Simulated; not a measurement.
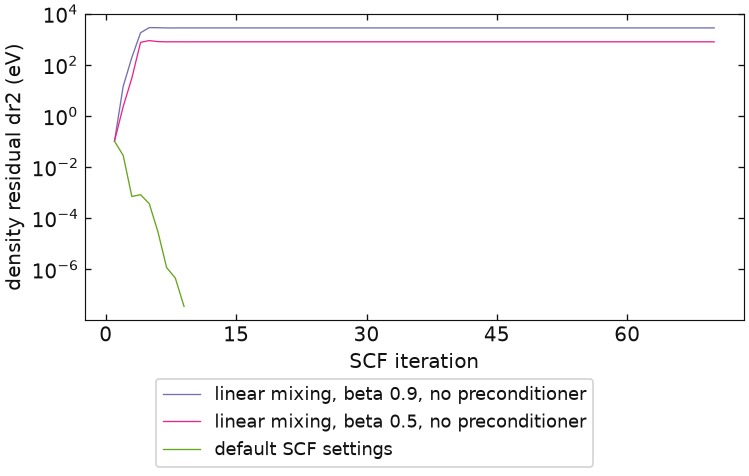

Convergence of one system under several settings.
- system: NdN (Fm-3m, 2 atoms in the cell)
- method: DFT, PBE, PAW, plane waves, scalar-relativistic; cutoff 420 eV, 7×7×7 k-mesh, Fermi–Dirac smearing of 0.02 eV, no spin polarisation
All start from atomic densities corrected by a trained network.

Q: Which runs converged, and in how many iterations?

A: “default SCF settings” converged in 9 iterations. “linear mixing, beta 0.9, no preconditioner” stopped unconverged after 70 (the residual grew by about 4 orders of magnitude and ended in a two-step oscillation of the energy, not drawn). “linear mixing, beta 0.5, no preconditioner” stopped unconverged after 70 (the residual grew by about 4 orders of magnitude and ended in a two-step oscillation of the energy, not drawn).

Timing: 3 timed runs behind this (inputs of 2 atoms; 2 unconverged or failed) lasted 1.4 to 13 s of wall time each, on 2 threads of Arm Neoverse V1. The hosts were shared, and the program was a development build.
